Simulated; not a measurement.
# Ti₁₆CO₃₁: single-point calculation (part 3 of 3)

The same run, continued: Ti₁₆CO₃₁ (defect cell, 48 atoms in the cell); DFT PBE, scalar-relativistic, plane waves, PAW, spin-polarised; cutoff 420 eV, 2×2×1 k-mesh, Gaussian smearing of 0.05 eV, collinear spins. The structure derives from a Materials Project entry.

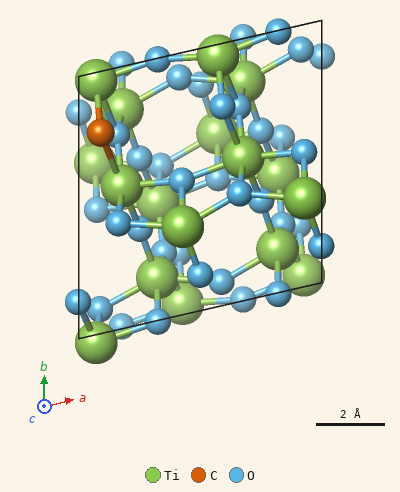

Figure 1. The input geometry (ball-and-stick view of the cell of the calculation, along the c axis). An atom can appear more than once, as a periodic image.

Output, continued:
```
  k-point 2 ↑: bands = ["-49.9693", "-49.9492", "-49.9177", "-49.9157", "-49.9048", "-49.8810", "-49.8768", "-49.8658", "-49.8562", "-49.8373", "-49.8290", "-49.8216", "-49.8112", "-49.7924", "-49.4548", "-49.3446", "-26.3643", "-26.3292", "-26.3226", "-26.3070", "-26.2873", "-26.2792", "-26.2680", "-26.2607", "-26.2451", "-26.2390", "-26.2302", "-26.2280", "-26.2190", "-26.2112", "-26.2075", "-26.2033", "-26.1923", "-26.1901", "-26.1830", "-26.1791", "-26.1744", "-26.1641", "-26.1575", "-26.1559",
      "-26.1510", "-26.1432", "-26.1427", "-26.1370", "-26.1271", "-26.1139", "-26.1007", "-26.0924", "-26.0817", "-26.0687", "-26.0644", "-26.0632", "-26.0534", "-26.0482", "-26.0456", "-26.0360", "-26.0269", "-26.0156", "-25.8093", "-25.7498", "-25.7378", "-25.6997", "-25.6465", "-25.5382", "-10.9263", "-10.8578", "-10.6185", "-10.5911", "-10.4166", "-10.3258", "-10.2624", "-10.2342", "-10.0788", "-10.0746", "-10.0207", "-10.0091", "-9.9656", "-9.9479", "-9.9314", "-9.8905",
      "-9.8790", "-9.8676", "-9.8226", "-9.8094", "-9.7584", "-9.7443", "-9.7376", "-9.6666", "-9.6210", "-9.6047", "-9.6001", "-9.5765", "-9.5606", "-9.5405", "-9.5376", "-1.6818", "1.8013", "1.8104", "1.8566", "1.8801", "2.0091", "2.0564", "2.0766", "2.1037", "2.2004", "2.2512", "2.3179", "2.3249", "2.3453", "2.3582", "2.3826", "2.3989", "2.4395", "2.5808", "2.5965", "2.6374", "2.6834", "2.7256", "2.7935", "2.8157",
      "2.8442", "2.9171", "2.9555", "3.0616", "3.0992", "3.1372", "3.1780", "3.2247", "3.2473", "3.2631", "3.3162", "3.3328", "3.5040", "3.5155", "3.5404", "3.5598", "3.5745", "3.7147", "3.7299", "3.8268", "3.8526", "3.9131", "3.9366", "3.9967", "4.0453", "4.0567", "4.0866", "4.1215", "4.2386", "4.2825", "4.2844", "4.3124", "4.3482", "4.4274", "4.4827", "4.4936", "4.6377", "4.6693", "4.6836", "4.7056",
      "4.7191", "4.7896", "4.8107", "4.8500", "4.9059", "4.9472", "5.0112", "5.0279", "5.1175", "5.1750", "5.2468", "5.2731", "5.3043", "5.4247", "5.4744", "5.5208", "5.5795", "5.6357", "5.6506", "5.6983", "5.7859", "5.8495", "5.8832", "5.9075", "5.9502", "5.9604", "5.9773", "6.0467", "6.0945", "6.6855", "7.0274", "7.1287", "9.2547", "9.2966", "9.3128", "9.3164", "9.3746", "9.3801", "9.4697", "9.4944",
      "9.4996", "9.5154", "9.5263", "9.5877", "9.6340", "9.6500", "9.6691", "9.6865", "9.7239", "9.7786", "9.7829", "9.8792", "9.9402", "9.9727", "10.0108", "10.0132", "10.1841", "10.2253", "10.2473", "10.2640", "10.2794", "10.3333", "10.3986", "10.4811", "10.5604", "10.5825", "10.6083", "10.6233", "10.6367", "10.6827", "10.7110", "10.7572", "10.7834", "10.8308", "10.8511", "10.8844", "10.9223", "10.9651", "11.0328", "11.1152"]
  k-point 3 ↓: bands = ["-49.9634", "-49.9478", "-49.9146", "-49.9142", "-49.9031", "-49.8735", "-49.8561", "-49.8553", "-49.8332", "-49.8280", "-49.8256", "-49.8166", "-49.8082", "-49.7823", "-49.3796", "-49.3024", "-26.3565", "-26.3272", "-26.3192", "-26.3048", "-26.2832", "-26.2691", "-26.2629", "-26.2449", "-26.2402", "-26.2309", "-26.2211", "-26.2172", "-26.2138", "-26.2106", "-26.2035", "-26.1952", "-26.1891", "-26.1860", "-26.1814", "-26.1734", "-26.1602", "-26.1512", "-26.1476", "-26.1403",
      "-26.1333", "-26.1300", "-26.1264", "-26.1217", "-26.1106", "-26.0967", "-26.0925", "-26.0867", "-26.0763", "-26.0690", "-26.0632", "-26.0576", "-26.0459", "-26.0406", "-26.0374", "-26.0312", "-26.0209", "-26.0053", "-25.7295", "-25.7210", "-25.7098", "-25.6362", "-25.5494", "-25.4814", "-10.8068", "-10.7912", "-10.7327", "-10.6249", "-10.3015", "-10.2924", "-10.2553", "-10.2295", "-10.1281", "-10.1221", "-10.0819", "-9.9901", "-9.9432", "-9.9274", "-9.9148", "-9.8833",
      "-9.8655", "-9.8397", "-9.8277", "-9.7556", "-9.7254", "-9.7161", "-9.7054", "-9.6423", "-9.6251", "-9.6076", "-9.5729", "-9.5433", "-9.5224", "-9.5150", "-9.4795", "-0.0566", "1.8040", "1.8130", "1.8618", "1.8710", "2.1004", "2.1225", "2.1251", "2.1481", "2.2086", "2.2464", "2.2816", "2.2873", "2.3227", "2.3757", "2.4060", "2.4317", "2.4665", "2.4964", "2.6348", "2.6910", "2.7197", "2.7502", "2.8259", "2.8324",
      "2.9085", "2.9844", "3.0161", "3.0522", "3.1542", "3.1848", "3.2076", "3.2298", "3.2508", "3.2714", "3.3197", "3.3363", "3.3897", "3.4452", "3.5097", "3.6186", "3.7557", "3.7857", "3.8079", "3.8553", "3.8909", "3.9479", "3.9576", "3.9931", "4.0196", "4.0397", "4.0621", "4.1608", "4.2194", "4.2310", "4.2736", "4.3086", "4.4158", "4.4622", "4.4765", "4.5888", "4.6374", "4.6428", "4.6935", "4.7751",
      "4.7974", "4.8372", "4.9452", "4.9706", "5.0074", "5.0215", "5.0548", "5.1257", "5.1743", "5.2132", "5.2777", "5.3374", "5.3654", "5.4393", "5.5330", "5.5507", "5.6167", "5.6526", "5.6927", "5.7033", "5.7325", "5.8461", "5.8665", "5.8915", "5.9075", "5.9247", "5.9575", "6.0242", "6.0309", "7.0894", "8.2356", "8.3897", "9.2917", "9.2955", "9.3030", "9.3409", "9.4238", "9.4776", "9.4952", "9.5062",
      "9.5227", "9.5472", "9.5723", "9.6053", "9.6194", "9.6603", "9.6840", "9.6976", "9.7703", "9.7841", "9.8121", "9.8391", "9.9306", "9.9807", "10.0141", "10.1020", "10.2503", "10.2551", "10.3216", "10.3667", "10.3824", "10.4071", "10.4112", "10.4881", "10.5407", "10.5672", "10.6240", "10.6509", "10.6880", "10.7138", "10.7296", "10.7576", "10.7782", "10.7973", "10.8629", "10.9002", "10.9230", "10.9723", "11.0546", "11.4093"]
--- Löwdin populations: 48 sites ---
  site symbol       q [e]    m [muB]
     0     Ti     10.6609     0.0030
     1     Ti     10.6555     0.0009
     2     Ti     10.6552     0.0021
     3     Ti     10.6586     0.0113
     4     Ti     10.6748     0.0707
     5     Ti     10.6421    -0.0000
     6     Ti     10.6389     0.0072
     7     Ti     10.6467     0.0092
     8     Ti     10.7440     0.0659
     9     Ti     10.6519     0.0001
    10     Ti     10.6629     0.0090
    11     Ti     10.6620     0.0050
    12     Ti     10.7367     0.1108
    13     Ti     10.6519     0.0033
    14     Ti     10.6365    -0.0006
    15     Ti     10.6521     0.0038
    16      C      4.4812     1.3582
    17      O      6.6317     0.0028
    18      O      6.6451     0.0019
    19      O      6.6346     0.0021
    20      O      6.6551     0.0000
    21      O      6.6501     0.0002
    22      O      6.6547     0.0274
    23      O      6.6552     0.0271
    24      O      6.5317     0.0344
    25      O      6.5382     0.0005
    26      O      6.5397     0.0321
    27      O      6.5462     0.0036
    28      O      6.6304     0.0297
    29      O      6.6406     0.0010
    30      O      6.6455     0.0007
    31      O      6.6431     0.0063
    32      O      6.7060     0.0198
    33      O      6.6995     0.0161
    34      O      6.6988     0.0016
    35      O      6.7012     0.0162
    36      O      6.5439     0.0018
    37      O      6.5427     0.0006
    38      O      6.5399     0.0026
    39      O      6.5337     0.0277
    40      O      6.6949     0.0284
    41      O      6.7081     0.0012
    42      O      6.7151     0.0012
    43      O      6.7050     0.0004
    44      O      6.6588     0.0082
    45      O      6.6486     0.0024
    46      O      6.6474     0.0178
    47      O      6.6472     0.0160
  spilling = 0.003286 (of n_electrons = 382.000000)
--- Bader charges: 48 sites ---
  site symbol  charge [e]  shift [e]    m [muB]
     0     Ti      2.2477     0.0056     0.0030
     1     Ti      2.2498     0.0056     0.0008
     2     Ti      2.2489     0.0055     0.0021
     3     Ti      2.2462     0.0056     0.0099
     4     Ti      2.2109     0.0047     0.0742
     5     Ti      2.2643     0.0045     0.0001
     6     Ti      2.2653     0.0042     0.0063
     7     Ti      2.2636     0.0047     0.0078
     8     Ti      2.1446     0.0050     0.0523
     9     Ti      2.2507     0.0056     0.0008
    10     Ti      2.2487     0.0057     0.0094
    11     Ti      2.2447     0.0057     0.0043
    12     Ti      2.1421     0.0033     0.0900
    13     Ti      2.2609     0.0047     0.0031
    14     Ti      2.2658     0.0045     0.0009
    15     Ti      2.2609     0.0048     0.0034
    16      C     -0.8498     0.0008     1.3543
    17      O     -1.1357     0.0026     0.0024
    18      O     -1.1421     0.0023     0.0040
    19      O     -1.1388     0.0026     0.0019
    20      O     -1.1409     0.0018     0.0001
    21      O     -1.1371     0.0019     0.0004
    22      O     -1.1395     0.0017     0.0334
    23      O     -1.1401     0.0017     0.0333
    24      O     -1.0267     0.0047     0.0406
    25      O     -1.0258     0.0046     0.0005
    26      O     -1.0271     0.0047     0.0240
    27      O     -1.0318     0.0045     0.0042
    28      O     -1.1342     0.0024     0.0340
    29      O     -1.1376     0.0024     0.0011
    30      O     -1.1421     0.0023     0.0006
    31      O     -1.1399     0.0024     0.0065
    32      O     -1.2089     0.0012     0.0166
    33      O     -1.2082     0.0013     0.0207
    34      O     -1.2005     0.0014     0.0016
    35      O     -1.2100     0.0013     0.0208
    36      O     -1.0315     0.0046     0.0019
    37      O     -1.0305     0.0046     0.0006
    38      O     -1.0262     0.0046     0.0028
    39      O     -1.0244     0.0046     0.0357
    40      O     -1.1939     0.0014     0.0318
    41      O     -1.2073     0.0012     0.0012
    42      O     -1.2134     0.0011     0.0015
    43      O     -1.2039     0.0013     0.0008
    44      O     -1.1478     0.0019     0.0070
    45      O     -1.1365     0.0020     0.0027
    46      O     -1.1418     0.0020     0.0232
    47      O     -1.1413     0.0020     0.0215
  estimated error of the sums over rays = 6.0e-4 e
```

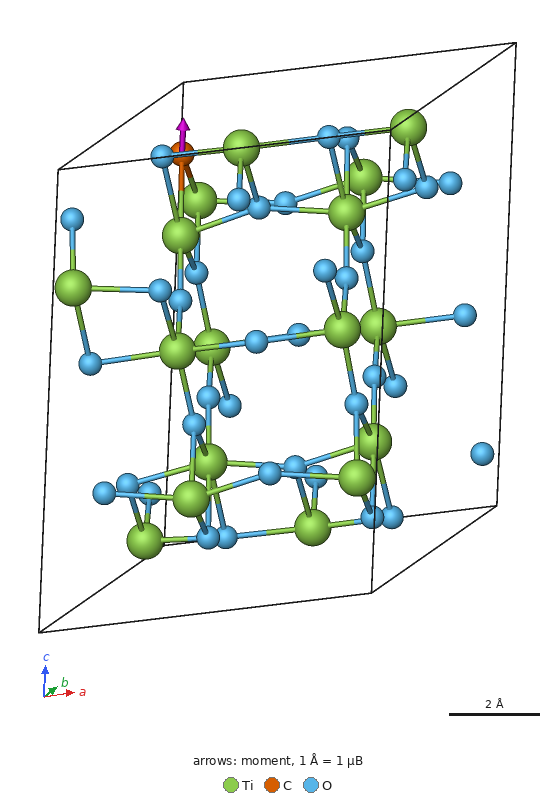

Figure 2. Magnetic moments of the sites as pink arrows (ball-and-stick view of the cell of the calculation, seen slightly off an axis); small moments hardly show. The run is collinear, so the axis drawn is arbitrary. Site moments: C17 (0.82 μB); Ti13 (0.05 μB). They are counted near the atoms and needn't add up to the moment of the cell. Atoms are counted from 1 in the order of the input.

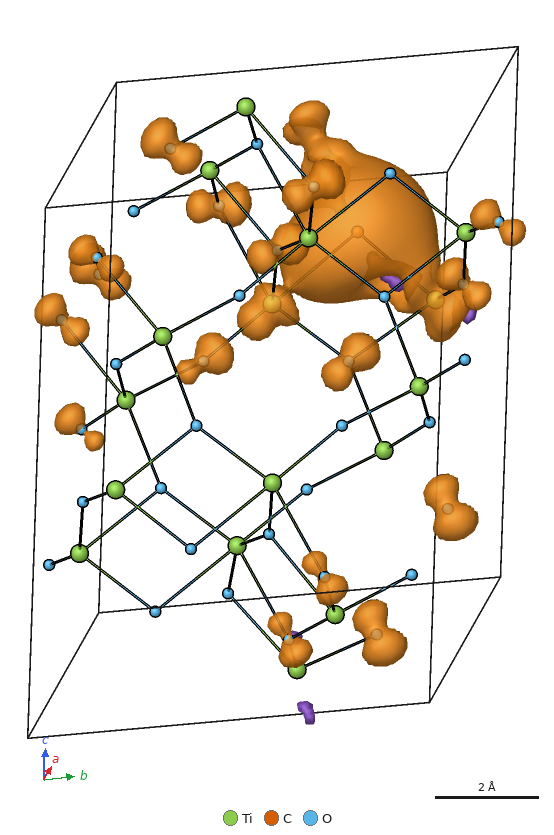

Figure 3. Isosurfaces of the magnetisation density (up minus down) at +0.02 (orange) and −0.02 e/Å³ (purple), seen at an oblique angle. Sticks mark near contacts. The outline is the calculation cell. The largest spin moments sit on C: +0.8 μB in one cell of 48 atoms: a single local moment. The cell of the calculation (48 atoms) carries 2.0 μB net. In a PAW calculation such maps are meaningful between the atoms, not at the nuclei.

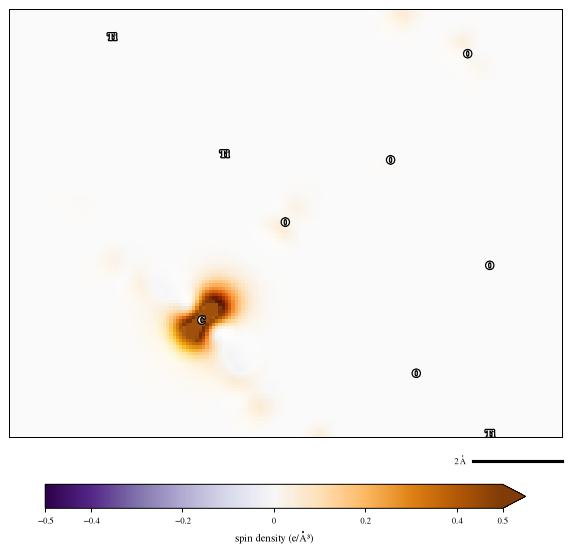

Figure 4. Spin density (up minus down) on the (111) plane of the calculation cell. The largest spin moments sit on C: +0.8 μB in one cell of 48 atoms: a single local moment. The cell of the calculation (48 atoms) carries 2.0 μB net.

Key numbers:

```tsv
quantity	value
outcome	converged
electrons treated	382
free energy	−57897.7008 eV
Fermi energy	7.681 eV
gap on the k-point mesh	1.11 eV
net moment of the cell	2.00 μB
integrated absolute moment	2.08 μB
largest force (length of the vector)	0.036 eV/Å
hardware	4 threads of Arm Neoverse V2, 24 GiB of memory available, shared host
wall time	2.8 min (CPU time 11 min)
peak memory	3 GiB
```
